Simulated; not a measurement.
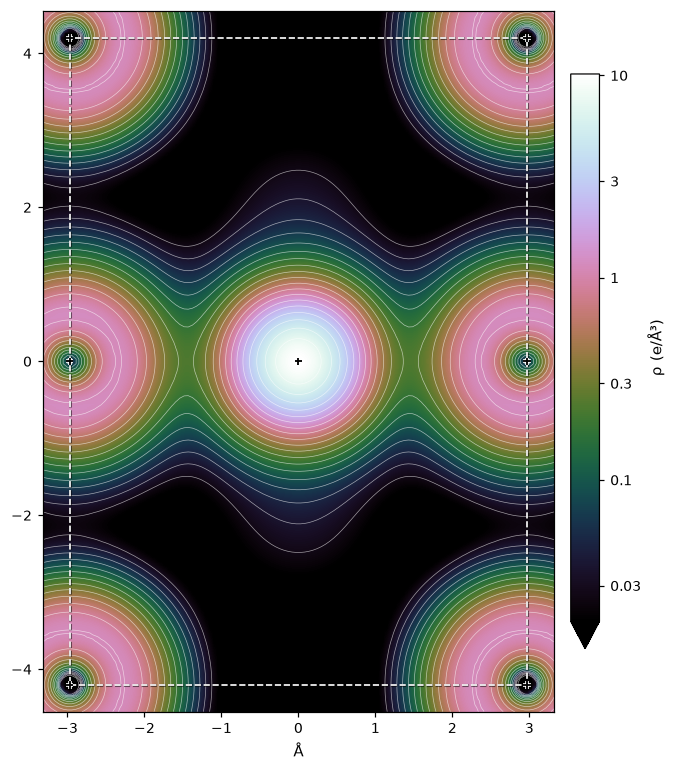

The valence charge density (pseudo) on a plane through atoms (crosses mark nuclei in the plane).

Theory: DFT, LDA, plane waves, PAW.

Candidates:
A. CsPbBr₃, a = 5.94 Å, b = 5.94 Å, c = 5.94 Å, α = 90.00°, β = 90.00°, γ = 90.00°. Space group Pm-3m; started from the cubic perovskite prototype, which need not be the ambient phase.
B. ZnPS₃, a = 5.95 Å, b = 10.30 Å, c = 6.76 Å, α = 90.00°, β = 106.94°, γ = 90.00°. Space group C2/m; a structure from a database of computed crystals, not necessarily the ambient phase; started from the database structure prototype, which need not be the ambient phase; computed pressure about −2 GPa in this cell.

Q: Which candidate gave the map?

A: Candidate A: CsPbBr₃ on the (110) plane of the conventional cell, which holds Cs, Pb and Br. Pb–Br (2.97 Å): ρ is about 0.23 e/Å³ halfway. Cs–Br (4.20 Å): ρ at the midpoint is about 0.03 e/Å³.

Run times: of two timed runs behind this (LDA single point; inputs of 5 to 10 atoms), the shorter took 1.7 s of wall time and the longer 9.3 s, on 4 threads of Arm Neoverse V1 or Arm Neoverse V2. The hosts were shared with other jobs. The program was a development build.
